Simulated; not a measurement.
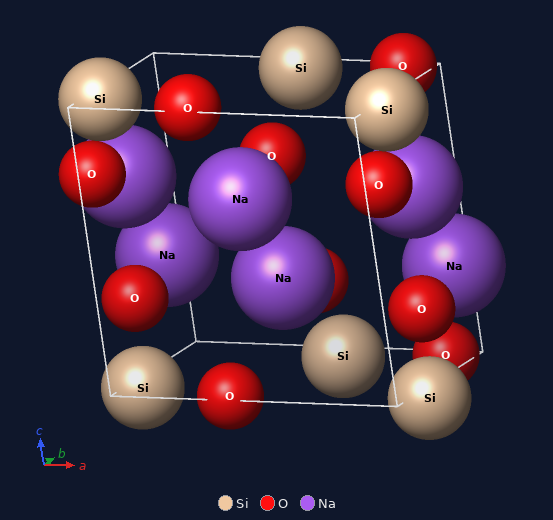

Spheres-only drawing of the structure, looking slightly off an axis. One cell (the run's own, in a reduced setting) is framed, with atoms on its boundary repeated.

```
CELL_PARAMETERS angstrom
0.00000 0.00000 4.80644
0.00000 -6.01555 0.00000
5.21114 3.00777 0.00000
ATOMIC_POSITIONS crystal
Si 0.56300 0.83400 0.00000
Si 0.06300 0.16600 0.00000
O 0.50000 0.84400 0.26000
O 0.00000 0.15600 0.74000
O 0.50000 0.58400 0.74000
O 0.00000 0.41600 0.26000
Na 0.00000 0.82700 0.33200
Na 0.50000 0.17300 0.66800
Na 0.00000 0.49500 0.66800
Na 0.50000 0.50500 0.33200
O 0.89500 0.92300 0.00000
O 0.39500 0.07700 0.00000
```

All computed values are from DFT, PAW plane waves, r2SCAN. Settings: plane waves up to 500 eV, k-points about 0.26 Å⁻¹ apart, Fermi-Dirac smearing of 0.1 eV, no spin polarisation.

### What does a Bader analysis give?

Na +0.88 e; Si +3.32 e; O -1.71 to -1.68 e. The transfer is large, as in an ionic solid.

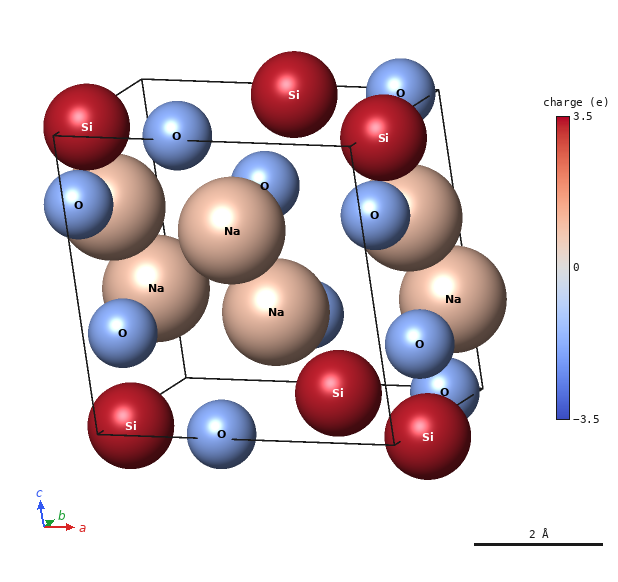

The atoms coloured by those charges.

Where the cell comes from: a structure as deposited in the Crystallography Open Database, scaled to 99.8 % of the listed volume. No relaxation was applied. It was run through an electronic-structure code as a DFT input.

At this level of theory the cell isn't at rest (force components up to 2.3 eV/Å), so its distances can differ from those at equilibrium, the more so the softer the solid.

Timing: the run behind this (12 atoms in its input) took 3.5 min (wall time) on one thread (processor not recorded). The program was a development build.
